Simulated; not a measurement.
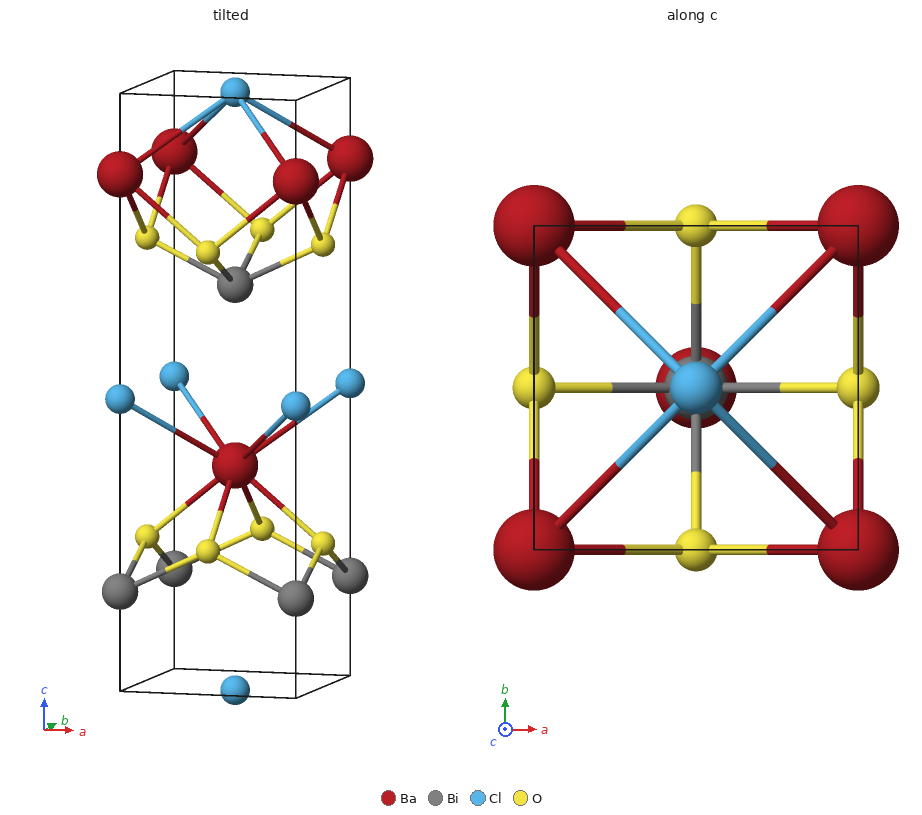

Structure drawing (ball-and-stick), viewed slightly off an axis and along the c axis. The conventional unit cell is outlined; an atom on or near a face, edge or corner is repeated at each equivalent position.

BaBiClO2, space group I4mm (No. 107), a = 4.008 Å, b = 4.008 Å, c = 13.133 Å, α = 90.00°, β = 90.00°, γ = 90.00°. Provenance: a structure listed in the Materials Project. Earlier steps of the study, as a rule a relaxation of our own, may have changed the cell and positions, so they can lie some per cent off the listed ones. A calculation with the program used it as input.

This one geometry was computed with an electronic-structure code (DFT, plane waves, PAW) at three levels of theory: PBE, r2SCAN and HSE06.

**Which level gives the highest pressure at this volume, and what does that say about its equilibrium volume?**

Highest: PBE (3.1 GPa), which points to the largest equilibrium volume. Lowest, with the smallest volume: HSE06 (0.5 GPa). Levels within 0.5 GPa of each other can't be told apart.

**How does the band gap change with the level of theory?**

PBE: a gap of 1.81 eV, indirect; r2SCAN: a gap of 2.22 eV, indirect; HSE06: a gap of 2.99 eV, indirect.

**Collect the results in a table.**

| level | cutoff (eV) | k-mesh of the run's cell | gap (eV) | pressure (GPa) |
| --- | --- | --- | --- | --- |
| PBE | 420 | 10×10×10 | 1.81 | 3.1 |
| r2SCAN | 500 | 10×10×10 | 2.22 | 1.1 |
| HSE06 | 420 | 6×6×6 | 2.99 | 0.5 |

Gaps are taken on the k-mesh, the band path or extra points of each run.

Wall time of the runs with 5 atoms in the input: PBE single point, 8.8 s; r2SCAN single point, 22 s; HSE06 single point, 5.4 min. They ran on 4 threads of Intel Xeon Platinum 8259CL (Skylake/Cascade Lake). Launch command: `dft run input.yaml --threads 4 --pin off --max-ram 4608MiB --backend cpu --events-out ev --progress --plain --runs-dir out`. Each time covers all that its run computed. The hosts were shared, so the times are rough. The program was a development build.
